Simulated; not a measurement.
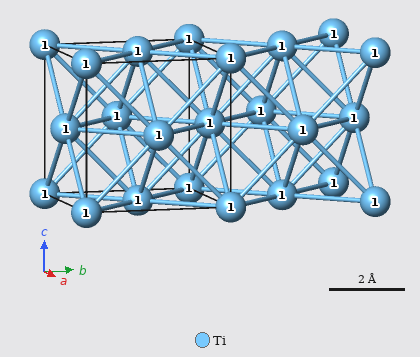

Fig. 1: The starting structure (ball-and-stick view of the cell 4 times as large as that of the calculation, set on its symmetry axes, repeated 1 × 2 × 1, seen slightly off an axis; atoms are numbered from 1 in the order of the input). An atom can appear more than once, as a periodic image. Near neighbours in the periodic cell (some may lie outside the picture): Ti has 12 Ti at 2.87 Å.

**Run report: Ti, geometry relaxation**

The run: geometry relaxation of Ti (Fm-3m, 1 atom in the cell). Method and program: DFT PBE+D3(BJ), scalar-relativistic, plane waves, PAW, no spin polarisation.

The structure derives from an entry of the Crystallography Open Database. Figures and captions count atoms from 1; the log counts them from 0 in places.

Log
```
Engine: dft, x86_64-unknown-linux-gnu
Pseudopotentials: kind: paw
Pseudopotential: Ti, paw, valence charge 12, recommended cutoff 420 eV (normal), Ti.paw
Functional definition: PBE
  parameter kappa = 0.804
  parameter beta = 0.06672455060314922
  exchange = pbe_x(kappa = kappa, mu = beta*pi^2/3)
  correlation = pbe_c(beta = beta)
Crystal: 1 atoms, lattice volume = 16.731 Å³
Basis set: ecut = 420 eV, 331 PW (Γ), exchange–correlation on 40×40×40 points (8 copies of the dense FFT grid, shifted against one another)
Bands: 10, of which v1, the nominal top of the filled ones, is band 6 counted from 1 (5 counted from 0)
Symmetry: 48 space group operations
Space group: Fm-3m (ITA 225), of the structure as read, at distance tolerance 2.6e-5 Å
k-points: 195 of 5832
Non-local potential: Ti, projectors of the file, l = 0: 3, l = 1: 2, l = 2: 3, l = 3: 1
PAW form: soft (Blöchl's): semilocal exchange-correlation on the pseudo side does not see the compensation charge
PAW one-centre angular grid: Ti, 590 points (default); XC on 64 Gauss nodes
Initial density: superposition of atomic densities (neutral atoms: chi_scale 0, normalization atom), corrected by the library's trained network
Initial wavefunctions: pseudopotential atomic-orbital guess
Functional: x = pbe(κ = 0.804, μ = 0.2195149727645171), c = pbe(β = 0.06672455060314922)
SCF iter   1: F=—  HF=-2500.229920 eV  |F-HF|=—  |Δ(HF+E_count)|=         —  Δρ=2.54e-3  dr2=2.76e-4  ethr=1.77e-3  ⟨swp⟩=4.3  Hψ=10157  notcnv=0
preconditioner: auto → none  [metal: Δε(μ)=0.010 eV  Ē_g=4.281 eV  σ=0.100 eV  W_gap=0.06  n_scr=0 (ndim 8)  ℏωp=18.2 eV  f_vac=0.000  D(μ)=1.70/eV (n_scr^D=14)]
SCF iter   2: F=—  HF=-2500.229976 eV  |F-HF|=—  |Δ(HF+E_count)|=   5.56e-5  Δρ=1.28e-3  dr2=6.26e-5  ethr=2.30e-6  ⟨swp⟩=1.9  Hψ=3987  notcnv=0
SCF iter   3: F=—  HF=-2500.230083 eV  |F-HF|=—  |Δ(HF+E_count)|=   1.07e-4  Δρ=1.74e-4  dr2=3.44e-6  ethr=5.21e-7  ⟨swp⟩=2.1  Hψ=2376  notcnv=0
SCF iter   4: F=—  HF=-2500.230082 eV  |F-HF|=—  |Δ(HF+E_count)|=   6.46e-7  Δρ=4.57e-5  dr2=3.23e-7  ethr=2.87e-8  ⟨swp⟩=2.2  Hψ=2997  notcnv=0
iter 5 did not close the SCF: its close was put off for the readings that it lacked (scf_convergence_deferred on its scf_iter line)
SCF iter   5: F=-2500.230082 eV  HF=-2500.230082 eV  |F-HF|=9.75e-10  |Δ(HF+E_count)|=   7.49e-8  Δρ=4.83e-6  dr2=1.02e-9  ethr=2.69e-9  ⟨swp⟩=2.5  Hψ=2750  notcnv=0
SCF iter   6: F=-2500.230082 eV  HF=-2500.230082 eV  |F-HF|=2.08e-10  |Δ(HF+E_count)|=   1.28e-9  Δρ=1.48e-6  dr2=3.07e-10  ethr=8.53e-12  ⟨swp⟩=3.7  Hψ=8454  notcnv=0
SCF 1 converged in 6 iterations: F = -2500.230082 eV  dr2 = 3.07e-10
  greatest PAW one-centre occupation: 0.999 electrons in one spin orbital (limit 2), on the Ti atom at site 0 (counted from 0), in its partial waves of l = 0
relax step   1: F+E_penalty+E_count = -2500.23008227 eV  Δ(F+E_penalty+E_count) = +0.000e0 eV  max|allowed force component| = 0.000e0 eV/Å  Δτ_max = 0.0000 Å  P = -1.872 GPa  Ω = 16.731 Å³  (6 SCF iters, dr2 threshold 1.00e-7 eV, accepted)
Crystal: 1 atoms, lattice volume = 16.256 Å³
Initial density: handed on by an earlier stage of this run
Initial wavefunctions: those handed on with the density
iter 1 solved again at ethr=5.63e-7 eV; its pass at ethr=3.10e-3 eV (dr2=6.75e-5 eV) is discarded
SCF iter   1: F=—  HF=-2500.230865 eV  |F-HF|=—  |Δ(HF+E_count)|=         —  Δρ=6.67e-4  dr2=6.46e-5  ethr=5.63e-7  ⟨swp⟩=1.9  Hψ=13425  notcnv=0
preconditioner: auto → none  [metal: Δε(μ)=0.002 eV  Ē_g=4.405 eV  σ=0.100 eV  W_gap=0.01  n_scr=0 (ndim 8)  ℏωp=18.4 eV  f_vac=0.000  D(μ)=1.64/eV (n_scr^D=14)]
SCF iter   2: F=—  HF=-2500.230883 eV  |F-HF|=—  |Δ(HF+E_count)|=   1.89e-5  Δρ=3.99e-4  dr2=1.18e-5  ethr=5.38e-7  ⟨swp⟩=2.3  Hψ=2914  notcnv=0
SCF iter   3: F=—  HF=-2500.230893 eV  |F-HF|=—  |Δ(HF+E_count)|=   9.87e-6  Δρ=1.13e-4  dr2=8.69e-7  ethr=9.84e-8  ⟨swp⟩=2.0  Hψ=2775  notcnv=0
SCF iter   4: F=-2500.230897 eV  HF=-2500.230897 eV  |F-HF|=1.50e-8  |Δ(HF+E_count)|=   3.60e-6  Δρ=1.44e-5  dr2=2.93e-8  ethr=8.33e-10  ⟨swp⟩=4.9  Hψ=9814  notcnv=0
SCF 2 converged in 4 iterations: F = -2500.230897 eV  dr2 = 2.93e-8
relax step   2: F+E_penalty+E_count = -2500.23089687 eV  Δ(F+E_penalty+E_count) = -8.146e-4 eV  max|allowed force component| = 0.000e0 eV/Å  Δτ_max = 0.0000 Å  P = +1.423 GPa  Ω = 16.256 Å³  energy of the carried Pulay correction = +4.749e-5 eV  (4 SCF iters, dr2 threshold 1.00e-7 eV, accepted)
Crystal: 1 atoms, lattice volume = 16.458 Å³
iter 1 solved again at ethr=7.19e-8 eV; its pass at ethr=3.10e-3 eV (dr2=8.63e-6 eV) is discarded
SCF iter   1: F=—  HF=-2500.231740 eV  |F-HF|=—  |Δ(HF+E_count)|=         —  Δρ=2.88e-4  dr2=1.22e-5  ethr=7.19e-8  ⟨swp⟩=2.0  Hψ=13153  notcnv=0
preconditioner: auto → none  [metal: Δε(μ)=0.006 eV  Ē_g=4.346 eV  σ=0.100 eV  W_gap=0.03  n_scr=0 (ndim 8)  ℏωp=18.3 eV  f_vac=0.000  D(μ)=1.67/eV (n_scr^D=14)]
SCF iter   2: F=—  HF=-2500.231745 eV  |F-HF|=—  |Δ(HF+E_count)|=   5.46e-6  Δρ=1.73e-4  dr2=2.23e-6  ethr=7.19e-8  ⟨swp⟩=2.1  Hψ=2831  notcnv=0
SCF iter   3: F=—  HF=-2500.231747 eV  |F-HF|=—  |Δ(HF+E_count)|=   1.78e-6  Δρ=4.84e-5  dr2=1.76e-7  ethr=1.86e-8  ⟨swp⟩=2.0  Hψ=2799  notcnv=0
SCF iter   4: F=-2500.231748 eV  HF=-2500.231748 eV  |F-HF|=2.92e-9  |Δ(HF+E_count)|=   6.37e-7  Δρ=6.55e-6  dr2=6.36e-9  ethr=8.33e-10  ⟨swp⟩=8.2  Hψ=11476  notcnv=0
SCF 3 converged in 4 iterations: F = -2500.231748 eV  dr2 = 6.36e-9
relax step   3: F+E_penalty+E_count = -2500.23174760 eV  Δ(F+E_penalty+E_count) = -8.507e-4 eV  max|allowed force component| = 0.000e0 eV/Å  Δτ_max = 0.0000 Å  P = -0.027 GPa  Ω = 16.458 Å³  energy of the carried Pulay correction = +2.715e-5 eV  (4 SCF iters, dr2 threshold 1.00e-7 eV, accepted)
Initial wavefunctions: pseudopotential atomic-orbital guess (no wavefunctions were taken with the density)
iter 1 solved again at ethr=2.11e-8 eV; its pass at ethr=3.10e-3 eV (dr2=2.54e-6 eV) is discarded
SCF iter   1: F=—  HF=-2500.231715 eV  |F-HF|=—  |Δ(HF+E_count)|=         —  Δρ=1.84e-5  dr2=1.27e-8  ethr=2.11e-8  ⟨swp⟩=2.2  Hψ=14753  notcnv=0
preconditioner: auto → none  [metal: Δε(μ)=0.006 eV  Ē_g=4.348 eV  σ=0.100 eV  W_gap=0.03  n_scr=0 (ndim 8)  ℏωp=18.3 eV  f_vac=0.000  D(μ)=1.67/eV (n_scr^D=14)]
SCF iter   2: F=—  HF=-2500.231719 eV  |F-HF|=—  |Δ(HF+E_count)|=   3.70e-6  Δρ=8.68e-6  dr2=2.44e-9  ethr=1.06e-10  ⟨swp⟩=2.4  Hψ=3146  notcnv=0
SCF iter   3: F=—  HF=-2500.231719 eV  |F-HF|=—  |Δ(HF+E_count)|=  2.22e-10  Δρ=7.33e-7  dr2=3.17e-11  ethr=2.03e-11  ⟨swp⟩=2.7  Hψ=3052  notcnv=0
SCF iter   4: F=—  HF=-2500.231719 eV  |F-HF|=—  |Δ(HF+E_count)|=  3.41e-11  Δρ=4.69e-7  dr2=3.23e-11  ethr=1.00e-12  ⟨swp⟩=4.9  Hψ=6626  notcnv=0
SCF iter   5: F=-2500.231719 eV  HF=-2500.231719 eV  |F-HF|=9.09e-13  |Δ(HF+E_count)|=  1.09e-11  Δρ=2.53e-8  dr2=8.80e-14  ethr=1.00e-12  ⟨swp⟩=3.3  Hψ=7328  notcnv=0
SCF 4 converged in 5 iterations: F = -2500.231719 eV  dr2 = 8.80e-14
relax step   4: F+E_penalty+E_count = -2500.23171882 eV  Δ(F+E_penalty+E_count) = +2.877e-5 eV  max|allowed force component| = 0.000e0 eV/Å  Δτ_max = 0.0000 Å  P = -0.023 GPa  Ω = 16.458 Å³  stress off target by 2.34e-2 GPa  SCF on the basis re-selected at this cell (its energy is not comparable with the rows above)  (5 SCF iters)
```

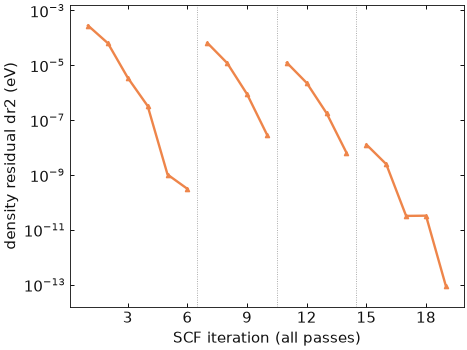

Fig. 2: Convergence of the self-consistent field: density residual dr2 against the SCF iteration. The dotted lines part the SCF passes of the relaxation: geometry steps, rejected trials and re-solves on a re-selected basis. The passes take 6, 4, 4 and 5 iterations.

```
basis re-selected at this cell: Δ(F+E_penalty+E_count) = +2.877e-5 eV, ΔP = +0.003 GPa vs the last step (what re-selecting the basis moved, of the pressure what is left beyond the Pulay correction that the steps carried, after the strain that the cell walked since its last selection, with what the two solves' SCF thresholds leave and, on support functions, any second-order correction that the steps lacked; it is no measure of the basis error at this ecutwfc). This SCF's stress stands 2.34e-2 GPa from its target on what of the cell is left free (relax.cell.stress_tol is 5.00e-2 GPa) and its largest allowed force component is 0.00e0 eV/Å (relax.f_tol is 5.00e-3 eV/Å): within both
SCF converged after 5 iterations
Free energy (F): -2500.231719 eV
Harris-Foulkes:  -2500.231719 eV  (|F-HF|=9.09e-13)
Internal energy: -2500.223373 eV  (E = F + TS)
E sigma→0 (E₀):  -2500.227546 eV
Entropy (-TS):   -0.008346 eV (-8.346 meV/atom)
Fermi energy:    14.136964 eV
--- Per-component energies (eV) ---
  E_band       = -146.037954
  E_kinetic    = 274.006919
  E_local      = -783.259716  (includes V_loc(G=0)·N_el)
  E_nonlocal   = 8.287623
  E_hartree    = 324.415984
  E_xc         = -97.918950
  E_vxc        = -122.553380  (∫ρ·V_xc dr)
  E_paw        = -1047.869934  (= ΣΔE_a)
  E_vpaw       = -171.351491  (= ΣTr[D̂ρ^β])
  E_aug_tail   = 0.000113  (compensation charges beyond the density's cutoff)
  E_ewald      = -1177.248759
  E_disp       = -0.636653  (pairwise vdW)
  E_smearing   = -0.008346  (= −TS)
  E_closure    = 0.000000  (closes the sum)
  Σ components = -2500.231719   (vs F -2500.231719, Δ=0.00e0)
--- Forces (eV/Å), atoms counted from 1 ---
  atom   1  Ti    -0.00000000     0.00000000     0.00000000
  max |Σ_I F_I| component: 5.34e-32 eV/Å
--- Stress (GPa, compression-positive) ---
       -0.023391       0.000000      -0.000000
        0.000000      -0.023391      -0.000000
       -0.000000      -0.000000      -0.023391
  P = ⅓ Tr σ = -0.0234 GPa (-0.234 kbar)
--- Band table (eV; the first three rows and the last of 195) ---
  k-point 0: bands = ["-42.4345", "-18.2437", "-18.2437", "-18.2437", "7.9498", "15.0472", "15.0472", "15.0472", "16.8096", "16.8096"]
  k-point 1: bands = ["-42.4299", "-18.2688", "-18.2467", "-18.2467", "8.0550", "14.9798", "15.0865", "15.0865", "16.7833", "16.7833"]
  k-point 2: bands = ["-42.4167", "-18.3408", "-18.2556", "-18.2556", "8.3627", "14.7965", "15.1886", "15.1886", "16.7240", "16.7240"]
  k-point 194: bands = ["-42.2305", "-18.7989", "-18.7181", "-18.5350", "12.4400", "13.4348", "14.0654", "16.4604", "18.2672", "22.4311"]
--- Relaxed structure (3 steps of the walk, 3 accepted, 1 SCFs on fresh bases) ---
  F+E_penalty+E_count = -2500.23171882 eV   max|allowed force component| = 0.000e0 eV/Å   (the final SCF, on the basis selected at the relaxed cell)
  cell:  # Å, volume = 16.4576 Å³
    - [1.9107645123358464e-34, 2.018888502804774, 2.018888502804774]
    - [2.018888502804774, -3.311991821382133e-34, 2.018888502804774]
    - [2.018888502804774, 2.018888502804774, -2.4203017156254057e-34]
  atoms:
    - { symbol: Ti, position: [0.0, 0.0, 0.0] }
```

Trajectory as extended XYZ (Å, eV, eV/Å), 4 frames, from step=1 to step=4
```
1
Lattice="0.0000 2.0300 2.0300 2.0300 0.0000 2.0300 2.0300 2.0300 0.0000" Properties=species:S:1:pos:R:3:forces:R:3 step=1 energy=-2500.23008 pressure_GPa=-1.87
Ti    0.0000    0.0000    0.0000    0.0000   0.0000   0.0000
1
Lattice="0.0000 2.0106 2.0106 2.0106 0.0000 2.0106 2.0106 2.0106 0.0000" Properties=species:S:1:pos:R:3:forces:R:3 step=2 energy=-2500.23090 pressure_GPa=1.42
Ti    0.0000    0.0000    0.0000    0.0000   0.0000   0.0000
1
Lattice="0.0000 2.0189 2.0189 2.0189 0.0000 2.0189 2.0189 2.0189 0.0000" Properties=species:S:1:pos:R:3:forces:R:3 step=3 energy=-2500.23175 pressure_GPa=-0.03
Ti    0.0000    0.0000    0.0000    0.0000   0.0000   0.0000
1
Lattice="0.0000 2.0189 2.0189 2.0189 0.0000 2.0189 2.0189 2.0189 0.0000" Properties=species:S:1:pos:R:3:forces:R:3 step=4 energy=-2500.23172 pressure_GPa=-0.02
Ti    0.0000    0.0000    0.0000    0.0000   0.0000   0.0000
```

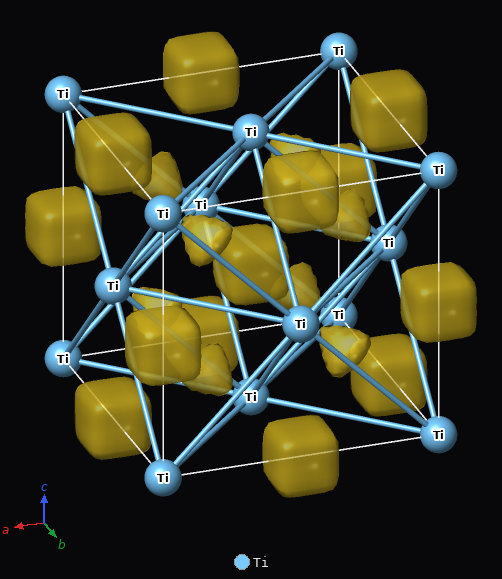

Fig. 3: Isosurface of the electron localisation function at 0.55 (yellow), seen at an oblique angle. Only the valence region is drawn (cores and ρ < 0.01 e/Å³ removed). Sticks mark near contacts. The outline is the cell set on symmetry axes. Values along some short contacts: Ti–Ti (2.86 Å): the ELF is about 0.25 at the midpoint; no shared electron pair. In a PAW calculation such maps are meaningful between the atoms, not at the nuclei.

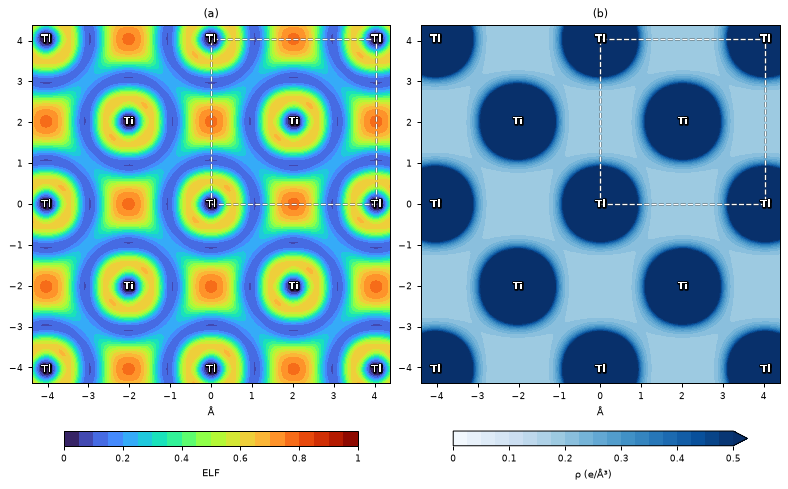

Fig. 4: (a) electron localisation function; (b) valence charge density (pseudo) on the (001) plane of the conventional cell. Atoms in the plane: Ti. Ti–Ti (2.86 Å): ρ is about 0.2 e/Å³ halfway; the ELF is about 0.20 at the midpoint; no localised pair between them. Away from the nuclei the density in this plane falls to 0.18 e/Å³ at its lowest.The strong features right at Ti lie inside the PAW spheres (semicore, d or f shells) and say nothing about bonding.

The run was set up as follows.

Input
```yaml
crystal:
  lattice:
    - [0.0, 2.03, 2.03]
    - [2.03, 0.0, 2.03]
    - [2.03, 2.03, 0.0]
  atoms:
    - { symbol: Ti, position: [0.0, 0.0, 0.0] }
basis:
  ecutwfc: 420
kpoints:
  mp_grid: { grid: [18, 18, 18] }
hamiltonian:
  xc: pbe
  dispersion: d3bj
scf:
  occupations: { method: gaussian, width: 0.1 }
output:
  forces: true
  stress: true
  eigenvalues: true
  write_density: true
  write_potential: true
  elf: true
  volumetric_format: npy
relax:
  adjacent_minimum: "off"
  f_tol: 0.005
  max_steps: 80
  cell: { stress_tol: 0.05 }
```

Command:
```bash
dft run input.yaml --threads 4 --pin off --max-ram 10240MiB --backend cpu --events-out ev --progress --plain --runs-dir out
```

Key numbers

| quantity | value |
| --- | --- |
| outcome | converged |
| space group (tolerance 0.01 Å) | Fm-3m (225) |
| electrons treated | 12 |
| free energy | −2500.2317 eV |
| Fermi energy | 14.137 eV |
| gap on the k-point mesh | none (metallic) |
| pressure | −0.02 GPa |
| final volume | 16.46 Å³ |
| largest force (length of the vector) at the end | under 0.001 eV/Å |
| final cell | a = 2.855 Å, b = 2.855 Å, c = 2.855 Å, α = 60.00°, β = 60.00°, γ = 60.00° |
| hardware | 4 threads of AMD EPYC (Zen 3), 64 GiB of memory available, shared host |
| wall time | 2.5 s (CPU time 8.4 s) |
| peak memory | 0.4 GiB |
